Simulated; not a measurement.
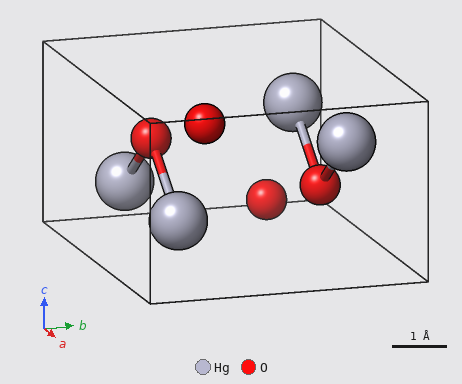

Ball-and-stick representation of a periodic structure, projected slightly off an axis. Thin lines show the conventional unit cell, with boundary atoms drawn in all their periodic places.

The cell is given by a = 6.60 Å, b = 5.51 Å, c = 3.51 Å, α = 90.00°, β = 90.00°, γ = 90.00°.

Bonds shown: Hg–O up to 2.56 Å (cut-off distances).

The composition is HgO.

**Give the space group.**

Pnma (No. 62), with Hg on 4c and O on 4c.

**What does the coordination shell of O look like?**

Two Hg in a bent arrangement at about 2.0 Å.

**In how many dimensions do the bonds extend?**

The bonds build HgO chains along [100].

Where the cell comes from: a structure as deposited in the Crystallography Open Database, scaled to 99.3 % of the listed volume. No relaxation was applied. An electronic-structure calculation with the program was run on it.

The run behind this (8 atoms in its input) needed 2.1 min of wall time on one thread (processor not recorded). The program was a development build.
